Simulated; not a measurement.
**Run report: Zr15SbO32, single-point calculation (part 3 of 3)**

Continued. System: Zr15SbO32 (defect cell, 48 atoms in the cell). Method: DFT PBE, scalar-relativistic, plane waves, PAW, spin-polarised; cutoff 420 eV, 2×2×2 k-mesh, Gaussian smearing of 0.05 eV, collinear spins. The structure derives from an entry of the Crystallography Open Database.

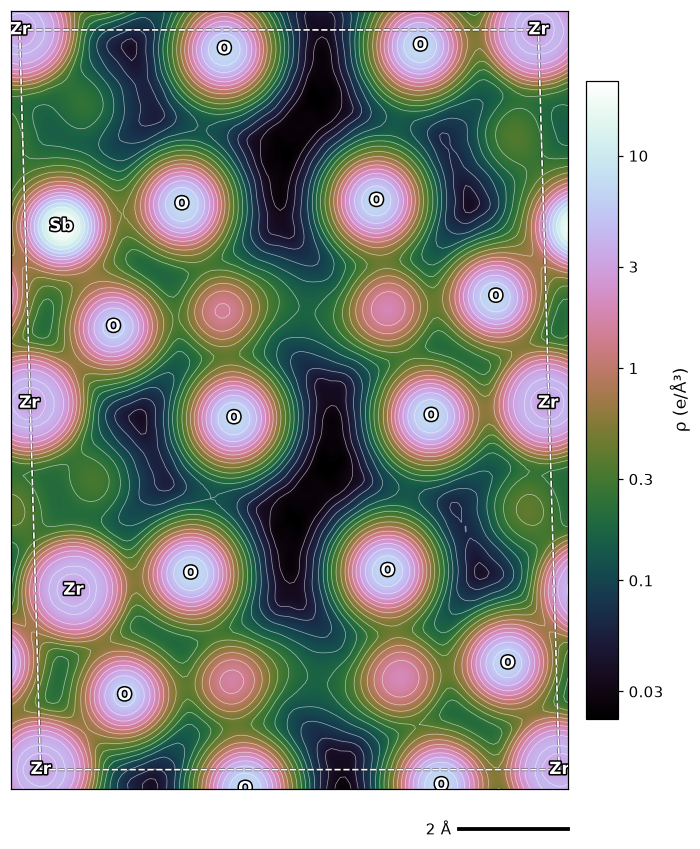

Valence charge density (pseudo) on the (110) plane of the calculation cell. The section cuts through Sb, Zr and O sites. Zr–O (2.07 Å): ρ at the midpoint is about 0.74 e/Å³. Sb–O (2.09 Å): ρ is about 0.66 e/Å³ halfway. Zr–O (2.10 Å): the density is about 0.68 e/Å³ at the midpoint. Zr–O (2.16 Å): the density is about 0.6 e/Å³ at the midpoint. Zr–O (2.18 Å): the density is about 0.57 e/Å³ at the midpoint. Away from the nuclei the density in this plane falls to 0.02 e/Å³ at its lowest. Core electrons are frozen (PAW), so the fields are smoothed inside the atomic spheres.

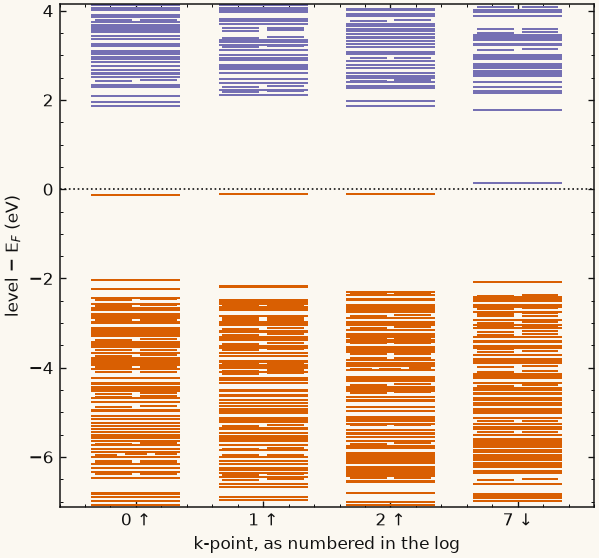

Kohn–Sham levels near the Fermi level (dotted) at the few k-points that the log prints; levels within 0.02 eV of each other stand side by side. Among these points the highest filled and lowest empty levels are 0.26 eV apart; the gap on the full mesh, 0.17 eV, has an edge at a point that isn't printed.

## Results in brief

```tsv
quantity	value
outcome	converged
electrons treated	387
free energy	−87477.4456 eV
Fermi energy	12.504 eV
gap on the k-point mesh	0.17 eV
net moment of the cell	1.00 μB
integrated absolute moment	1.05 μB
largest force (length of the vector)	0.030 eV/Å
hardware	4 threads of Arm Neoverse N1, 98 GiB of memory available, shared host
wall time	5.8 min (CPU time 23 min)
peak memory	3.8 GiB
```
